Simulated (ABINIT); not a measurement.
# As: optical-spectrum calculation (part 2 of 2)

The same run, continued: As (P-1, 1 atom in the cell); Kohn-Sham DFT of a periodic cell, LDA, HGH LDA, no spin polarisation (ABINIT 10.8.3); cutoff 380.96 eV, 10×12×12 k-mesh, fermi-dirac of 0.05 eV. The structure derives from a Materials Project entry.

Geometry of the input (Å; fractional positions):
```
2.9795  -0.1006  0.3238
-0.1006  2.5830  0.2619
0.3238  0.2619  2.5486
As 0.5000  0.5000  0.5000
```

**Log, continued**
```
 Cartesian components of stress tensor (hartree/bohr^3)
  sigma(1 1)=  4.28414414E-04  sigma(3 2)=  1.97853334E-04
  sigma(2 2)= -1.54695055E-04  sigma(3 1)=  8.41501848E-05
  sigma(3 3)= -2.67680011E-04  sigma(2 1)=  8.64622986E-06

--- !ResultsGS
iteration_state: {dtset: 1, }
comment   : Summary of ground state results
lattice_vectors:
- [  5.6304019,  -0.1901378,   0.6118384, ]
- [ -0.1901378,   4.8811869,   0.4948896, ]
- [  0.6118384,   0.4948896,   4.8160652, ]
lattice_lengths: [   5.66674,    4.90989,    4.87993, ]
lattice_angles: [ 78.730,  76.837,  93.494, ] # degrees, (23, 13, 12)
lattice_volume:   1.2886465E+02
convergence: {deltae:  9.770E-15, res2:  2.121E-13, residm:  3.549E-05, diffor: null, }
etotal    :  -6.36346450E+00
entropy   :   0.00000000E+00
fermie    :   2.41683997E-01
cartesian_stress_tensor: # hartree/bohr^3
- [  4.28414414E-04,   8.64622986E-06,   8.41501848E-05, ]
- [  8.64622986E-06,  -1.54695055E-04,   1.97853334E-04, ]
- [  8.41501848E-05,   1.97853334E-04,  -2.67680011E-04, ]
pressure_GPa:  -5.9228E-02
xred      :
- [  5.0000E-01,   5.0000E-01,   5.0000E-01, As]
cartesian_forces: # hartree/bohr
- [ -0.00000000E+00,  -0.00000000E+00,  -0.00000000E+00, ]
force_length_stats: {min:   0.00000000E+00, max:   0.00000000E+00, mean:   0.00000000E+00, }
...

 Integrated electronic density in atomic spheres:
 ------------------------------------------------
 Atom  Sphere_radius  Integrated_density
    1        2.00000          2.35613632
================================================================================

 ----iterations are completed or convergence reached----

 Mean square residual over all n,k,spin=   31.958E-09; max=  35.490E-06
 reduced coordinates (array xred) for    1 atoms
       0.500000000000      0.500000000000      0.500000000000
 rms dE/dt=  0.0000E+00; max dE/dt=  0.0000E+00; dE/dt below (all hartree)
    1       0.000000000000      0.000000000000      0.000000000000

 cartesian coordinates (angstrom) at end:
    1      1.60131738394162     1.37214030411685     1.56710361903890

 cartesian forces (hartree/bohr) at end:
    1     -0.00000000000000    -0.00000000000000    -0.00000000000000
 frms,max,avg= 0.0000000E+00 0.0000000E+00   0.000E+00  0.000E+00  0.000E+00 h/b

 cartesian forces (eV/Angstrom) at end:
    1     -0.00000000000000    -0.00000000000000    -0.00000000000000
 frms,max,avg= 0.0000000E+00 0.0000000E+00   0.000E+00  0.000E+00  0.000E+00 e/A
 length scales=  5.666738460200  4.909893469600  4.879933014600 bohr
              =  2.998708851251  2.598203730311  2.582349340308 angstroms
 Fermi (or HOMO) energy (hartree) =   0.24168   Average Vxc (hartree)=  -0.37166
 Eigenvalues (hartree) for nkpt= 724  k points:
 kpt#   1, nband=  7, wtk=  0.00069, kpt=  0.0000  0.0000  0.0000 (reduced coord)
  -0.32009    0.29870    0.45737    0.49278    0.51126    0.63834    0.73106
      occupation numbers for kpt#   1
   2.00000    0.00000    0.00000    0.00000    0.00000    0.00000    0.00000
 prteigrs : prtvol=0 or 1, do not print more k-points.

--- !EnergyTerms
iteration_state     : {dtset: 1, }
comment             : Components of total free energy in Hartree
kinetic             :  2.30430283891519E+00
hartree             :  2.32232911507358E-01
xc                  : -1.58801576218080E+00
Ewald energy        : -7.01196006276718E+00
psp_core            :  3.29604224685525E-01
local_psp           : -1.34301851402168E+00
non_local_psp       :  7.13546267826079E-01
internal            : -6.36330809603550E+00
'-kT*entropy'       : -1.56404935681162E-04
total_energy        : -6.36346450097118E+00
total_energy_eV     : -1.73158690398516E+02
band_energy         :  6.69814919067525E-02
...

 Cartesian components of stress tensor (hartree/bohr^3)
  sigma(1 1)=  4.28414414E-04  sigma(3 2)=  1.97853334E-04
  sigma(2 2)= -1.54695055E-04  sigma(3 1)=  8.41501848E-05
  sigma(3 3)= -2.67680011E-04  sigma(2 1)=  8.64622986E-06

-Cartesian components of stress tensor (GPa)         [Pressure= -5.9228E-02 GPa]
- sigma(1 1)=  1.26043872E+01  sigma(3 2)=  5.82104606E+00
- sigma(2 2)= -4.55128564E+00  sigma(3 1)=  2.47578391E+00
- sigma(3 3)= -7.87541782E+00  sigma(2 1)=  2.54380865E-01

================================================================================
== DATASET  2 ==================================================================

--- !DatasetInfo
iteration_state: {dtset: 2, }
dimensions: {natom: 1, nkpt: 724, mband: 12, nsppol: 1, nspinor: 1, nspden: 1, mpw: 334, }
cutoff_energies: {ecut:  14.0, pawecutdg:  -1.0, }
electrons: {nelect:   5.00000000E+00, charge:   0.00000000E+00, occopt:   3.00000000E+00, tsmear:   1.83746611E-03, }
meta: {optdriver: 0, ionmov: 0, optcell: 0, iscf: -3, paral_kgb: 0, }
...

 mkfilename : getden/=0, take file _DEN from output of DATASET   1.

 Exchange-correlation functional for the present dataset will be:
  LDA: Perdew-Wang 92 LSD fit to Ceperley-Alder data - ixc=7
  J.P.Perdew and Y.Wang, PRB 45, 13244 (1992)

 Real(R)+Recip(G) space primitive vectors, cartesian coordinates (Bohr,Bohr^-1):
 R(1)=  5.6304020 -0.1901378  0.6118384  G(1)=  0.1805243  0.0094557 -0.0239057
 R(2)= -0.1901378  4.8811869  0.4948896  G(2)=  0.0094557  0.2075203 -0.0225257
 R(3)=  0.6118384  0.4948896  4.8160652  G(3)= -0.0239057 -0.0225257  0.2129901
 Unit cell volume ucvol=  1.2886465E+02 bohr^3
 Angles (23,13,12)=  7.87295640E+01  7.68366082E+01  9.34944282E+01 degrees

 getcut: wavevector=  0.0000  0.0000  0.0000  ngfft=  20  18  18
         ecut(hartree)=     14.000   => boxcut(ratio)=   2.09882
--------------------------------------------------------------------------------

================================================================================

--- !BeginCycle
iteration_state: {dtset: 2, }
solver: {iscf: -3, nstep: 120, nline: 4, wfoptalg: 0, }
tolerances: {tolwfr: 1.00E-12, }
...

     iter   Etot(hartree)      deltaE(h)  residm     vres2
 Non-SCF case, kpt    1 (  0.00000  0.00000  0.00000), residuals and eigenvalues=
  9.60E-14  2.29E-13  3.35E-14  2.08E-13  2.34E-14  7.99E-13  2.14E-13  6.06E-13
  4.00E-13  3.87E-08  7.40E-08  6.57E-06
 -3.2009E-01  2.9870E-01  4.5737E-01  4.9278E-01  5.1126E-01  6.3834E-01
  7.3106E-01  9.8261E-01  9.9073E-01  1.0946E+00  1.1171E+00  1.1437E+00
 prteigrs : prtvol=0 or 1, do not print more k-points.

--- !ResultsGS
iteration_state: {dtset: 2, }
comment   : Summary of ground state results
lattice_vectors:
- [  5.6304019,  -0.1901378,   0.6118384, ]
- [ -0.1901378,   4.8811869,   0.4948896, ]
- [  0.6118384,   0.4948896,   4.8160652, ]
lattice_lengths: [   5.66674,    4.90989,    4.87993, ]
lattice_angles: [ 78.730,  76.837,  93.494, ] # degrees, (23, 13, 12)
lattice_volume:   1.2886465E+02
convergence: {deltae:  0.000E+00, res2:  0.000E+00, residm:  9.996E-13, diffor:  0.000E+00, }
etotal    :  -6.36346450E+00
entropy   :   0.00000000E+00
fermie    :   2.41683997E-01
cartesian_stress_tensor: null
pressure_GPa: null
xred      :
- [  5.0000E-01,   5.0000E-01,   5.0000E-01, As]
cartesian_forces: null
force_length_stats: {min: null, max: null, mean: null, }
...

 Integrated electronic density in atomic spheres:
 ------------------------------------------------
 Atom  Sphere_radius  Integrated_density
    1        2.00000          2.35613634
================================================================================

 ----iterations are completed or convergence reached----

 Mean square residual over all n,k,spin=   33.764E-14; max=  99.955E-14
 reduced coordinates (array xred) for    1 atoms
       0.500000000000      0.500000000000      0.500000000000

 cartesian coordinates (angstrom) at end:
    1      1.60131738394162     1.37214030411685     1.56710361903890
 length scales=  5.666738460200  4.909893469600  4.879933014600 bohr
              =  2.998708851251  2.598203730311  2.582349340308 angstroms
 Eigenvalues (hartree) for nkpt= 724  k points:
 kpt#   1, nband= 12, wtk=  0.00069, kpt=  0.0000  0.0000  0.0000 (reduced coord)
  -0.32009    0.29870    0.45737    0.49278    0.51126    0.63834    0.73106    0.98261
   0.99073    1.09457    1.11714    1.14373
      occupation numbers for kpt#   1
   2.00000    0.00000    0.00000    0.00000    0.00000    0.00000    0.00000    0.00000
   0.00000    0.00000    0.00000    0.00000
 prteigrs : prtvol=0 or 1, do not print more k-points.

--- !EnergyTerms
iteration_state     : {dtset: 2, }
comment             : Components of total free energy in Hartree
kinetic             :  2.30430286310966E+00
hartree             :  2.32232911507358E-01
xc                  : -1.58801576218080E+00
Ewald energy        : -7.01196006276718E+00
psp_core            :  3.29604224685525E-01
local_psp           : -1.34301851402168E+00
non_local_psp       :  7.13546252739460E-01
internal            : -6.36330808692766E+00
'-kT*entropy'       : -1.56404930896657E-04
total_energy        : -6.36346449185856E+00
...

--- !EnergyTermsDC
iteration_state     : {dtset: 2, }
comment             : '"Double-counting" decomposition of free energy'
band_energy         :  6.69814863164658E-02
Ewald energy        : -7.01196006276718E+00
psp_core            :  3.29604224685525E-01
xc_dc               :  2.52066255725238E-01
internal            : -6.36330809603996E+00
'-kT*entropy'       : -1.56404930896657E-04
total_energy_dc     : -6.36346450097085E+00
...

================================================================================
== DATASET  3 ==================================================================

--- !DatasetInfo
iteration_state: {dtset: 3, }
dimensions: {natom: 1, nkpt: 724, mband: 8, nsppol: 1, nspinor: 1, nspden: 1, mpw: 334, }
cutoff_energies: {ecut:  14.0, pawecutdg:  -1.0, }
electrons: {nelect:   5.00000000E+00, charge:   0.00000000E+00, occopt:   3.00000000E+00, tsmear:   1.83746611E-03, }
meta: {optdriver: 8, wfk_task: 7, }
...

 mkfilename : getwfk/=0, take file _WFK from output of DATASET   2.

 Exchange-correlation functional for the present dataset will be:
  LDA: Perdew-Wang 92 LSD fit to Ceperley-Alder data - ixc=7
  J.P.Perdew and Y.Wang, PRB 45, 13244 (1992)

--------------------------------------------------------------------------------

 Computation of velocity matrix elements (DDK)

 Parameters extracted from the Abinit header:
    ecut:     14.0
    nkpt:    1440
    mband:   12
    nsppol:  1
    nspinor: 1
    useylm:  0
    inclvkb: 2
    bmin: 1, bmax: 12
    Computing diagonal and off-diagonal matrix elements
    Between band index bmin: 1, bmax: 12

== END DATASET(S) ==============================================================
================================================================================

 -outvars: echo values of variables after computation  --------
            acell      5.6667384602E+00  4.9098934696E+00  4.8799330146E+00 Bohr
           etotal1    -6.3634645010E+00
           etotal2    -6.3634645010E+00
           etotal3     0.0000000000E+00
            fcart1    -0.0000000000E+00 -0.0000000000E+00 -0.0000000000E+00
            fcart3     0.0000000000E+00  0.0000000000E+00  0.0000000000E+00
            rprim      9.9358775590E-01 -3.3553304100E-02  1.0797012180E-01
                      -3.8725442800E-02  9.9415332530E-01  1.0079437450E-01
                       1.2537845080E-01  1.0141320380E-01  9.8691215730E-01
           strten1     4.2841441379E-04 -1.5469505453E-04 -2.6768001107E-04
                       1.9785333398E-04  8.4150184803E-05  8.6462298639E-06
           strten3     0.0000000000E+00  0.0000000000E+00  0.0000000000E+00
                       0.0000000000E+00  0.0000000000E+00  0.0000000000E+00
           xangst      1.6013173839E+00  1.3721403041E+00  1.5671036190E+00
             xred      5.0000000000E-01  5.0000000000E-01  5.0000000000E-01
 Calculation completed.
```

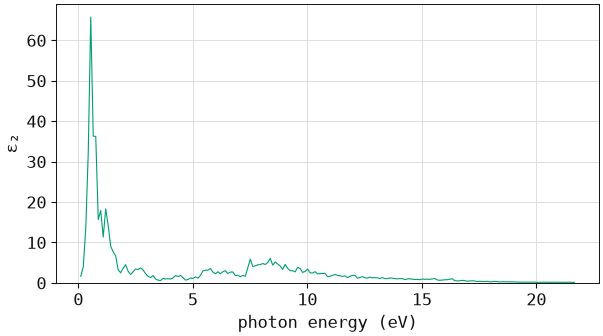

**Figure 1.** Imaginary part of the dielectric function (first component that the program prints). The highest peak, 65.7, lies at 0.54 eV.

The ABINIT run behind this took 52 s (wall time) on one thread of Arm Neoverse V1. The host was shared with other jobs.
